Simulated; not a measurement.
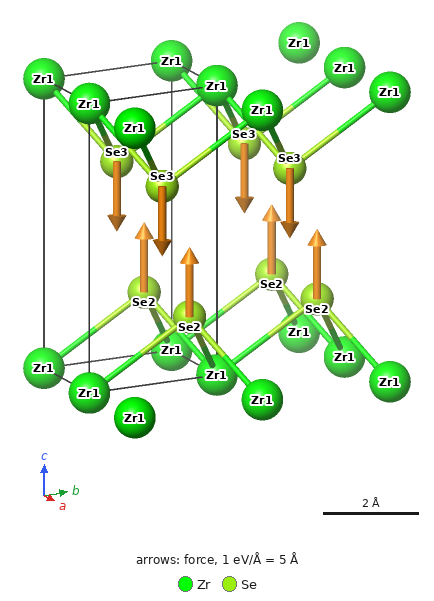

Starting geometry of crystalline ZrSe₂ (set up in P-3m1) with the computed forces as orange arrows. The picture is a ball-and-stick view of the cell of the calculation, repeated 2 × 2 × 1 with one cell outlined, seen slightly off an axis.

Computed with an electronic-structure code, DFT PBE+D3(BJ), scalar-relativistic, plane waves, PAW; settings changed.

The input:
```yaml
crystal:
  lattice:
    - [3.798, 0.0, 0.0]
    - [-1.899, 3.2891644836, 0.0]
    - [0.0, 0.0, 6.192]
  atoms:
    - { symbol: Zr, position: [0.0, 0.0, 0.0] }
    - { symbol: Se, position: [0.3333333333, 0.6666666667, 0.25] }
    - { symbol: Se, position: [0.6666666667, 0.3333333333, 0.75] }
basis:
  ecutwfc: "800 eV"
kpoints:
  mp_grid: { grid: [12, 12, 6] }
hamiltonian:
  xc: pbe
  dispersion: d3bj
scf:
  occupations: { method: gaussian, width: 0.02 }
  initial_density: { chi_scale: 0.1 }
  lower_state_search: "off"
output:
  forces: true
  eigenvalues: true
  stress: true
relax:
  adjacent_minimum: "off"
  f_tol: 0.02
  max_steps: 70
  cell: { stress_tol: 0.1 }
```

Launched with:
```bash
dft run input.yaml --threads 2 --pin off --max-ram 5120MiB --backend cpu --events-out ev --progress --plain --runs-dir out
```

Is this structure relaxed? If not, where do the atoms go?

It isn't relaxed: the largest force vector, on Se atoms, is 0.30 eV/Å. The atoms end up moving mostly along the starting forces (cosine between the two patterns 1.00). The energy falls by 11.4 meV per atom in 2 accepted moves (4 points after the start). Largest force component: 0.3 eV/Å at the start, 0.01 eV/Å at the end. Pressure: −0.57 GPa at the start and −0.04 GPa at the end. The line search rejected the trial step at point 1 of the run, counted from 0. The SCF was repeated once at an unchanged geometry on a basis and grid sized afresh for the cell, which shifted the energy by less than 0.05 meV per atom at most. The largest moves relative to the cell, 0.090 Å, are those of Se2 and Se3. Se3 goes along −c. Zr stays in place. The drawn cell changes as follows: a = b 3.798 → 3.736 Å (−1.6 %), c 6.192 → 6.036 Å (−2.5 %); the volume changes by −5.7 %. The space group stays P-3m1 (No. 164). Cost: 55 s on 2 threads of Arm Neoverse V2, with other jobs on the host, peak memory 0.73 GiB.
